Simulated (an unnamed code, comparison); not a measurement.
System: CuSiO₃ (orthorhombic, CuGeO3 type), space group Pmma (No. 51).

How it was computed, with the unnamed code: density functional and related methods for the ideal system with static nuclei, beside a published experiment.

method PBE+D3(BJ); wave cutoff 420 eV; k mesh 4x8x6.

The measurement: X-ray diffraction; powder.

Predict the comparison of calculated and measured values of the lattice constant. The cases: a; b; c.

The mean deviation, computed less measured, is −0.012 Å and the mean absolute deviation 0.087 Å. The largest miss is that of a: 8.625 computed against 8.774 Å measured. The values, computed (measured): a 8.625 (8.774); b 2.850 (2.833); c 4.733 (4.636).

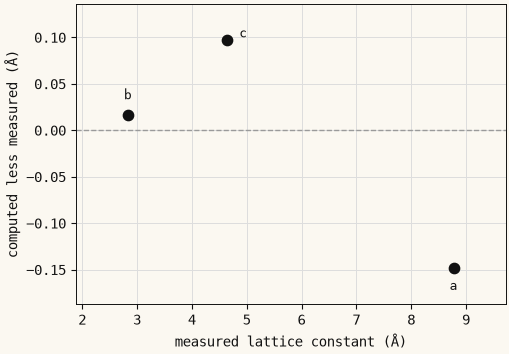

The deviations are plotted against the measured values.

Keep in mind: measured value quoted from an earlier experiment; about the measurement of a: multi-phase powder sample; same axis in the same Pmma setting; static cell beside the measured powder cell; about the measurement of b: multi-phase powder sample; same axis in the same Pmma setting, the repeat along the chains; about the measurement of c: multi-phase powder sample; same axis in the same Pmma setting; static cell beside the measured powder cell.

Notes kept with the whole set of runs made for this paper; some concern runs or levels that aren't shown here:
- Runs in an order other than the parallel one start from the cell relaxed with parallel moments.
- Several PBE+D3(BJ) runs start on purpose from the saved state of the run before and warn of a different spin seed; their moments stay within 0.005 μB of the ground state's.
- Several PBE+U+D3(BJ) runs start on purpose from the saved state of the run before and warn of a different spin seed; their moments stay within 0.005 μB of the ground state's.
- Several r2SCAN+D3(BJ) runs start on purpose from the saved state of the run before and warn of a different spin seed; their moments stay within 0.005 μB of the ground state's.
- Under +U the open shells can settle in a state that is not the lowest; the run searched for lower states on a coarse mesh only.
- the start cell is a database cell that was itself relaxed by computation, not a measured one; it is no yardstick for the cells computed here.

Wall time of the runs with 10 atoms in the input, where recorded: PBE+U+D3(BJ) cell relaxation, 4.3 s on 8 threads of Intel Xeon Platinum 8488C (Sapphire Rapids); PBE+D3(BJ) cell relaxation, 23 s on 4 threads of Intel Xeon Platinum 8488C (Sapphire Rapids); r2SCAN+D3(BJ) cell relaxation, 56 s on 4 threads of Intel Xeon at 2.7 GHz. Launch command of the longest: `dft run input.yaml --threads 4 --pin off --max-ram 10240MiB --backend cpu --events-out ev --progress --plain --runs-dir out`. The times give a sense of scale, and aren't a controlled comparison. The hosts were shared with other jobs. The unnamed code was a development build.
